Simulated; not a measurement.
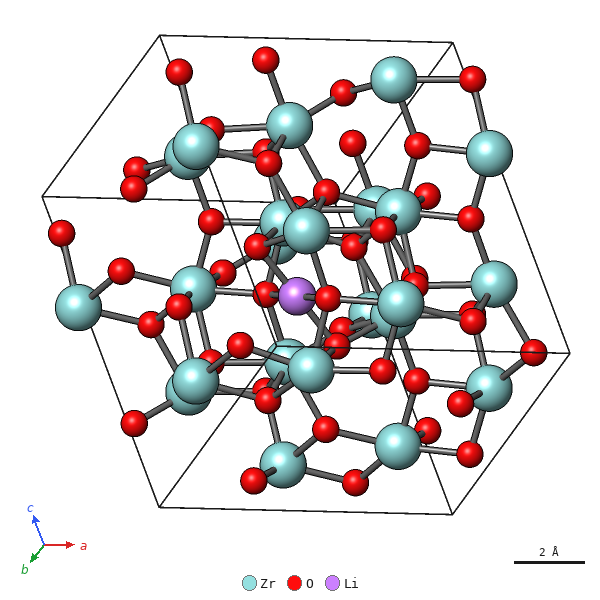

Ball-and-stick drawing of the structure, looking from a general direction. The edges of the supercell are marked. The host is ZrO2, in a cell of 48 sites, and the cell carries a charge of +1.

What defect is present?

Answer. An interstitial lithium atom. It is bonded to four O in a square planar arrangement at about 1.9 Å. Some metal-metal contacts may not be counted.

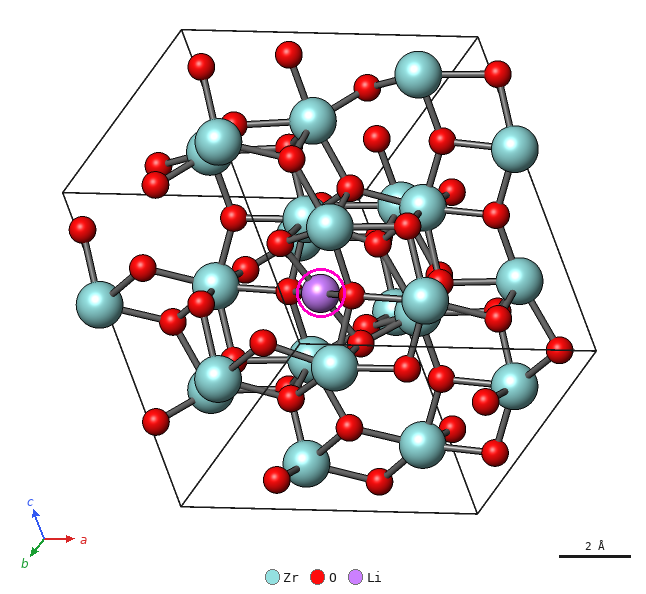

The same cell with a ring at the defect's site.

The atoms were relaxed in the host's cell with the program, DFT PBEsol, scalar-relativistic, plane waves, PAW.

The PBEsol relaxation behind this (49 atoms in its input) needed 53 s of wall time on 4 threads of virtual AMD Turin (Zen 5), with a peak memory of 2.7 GiB. The machine was shared, and the program was a development build.
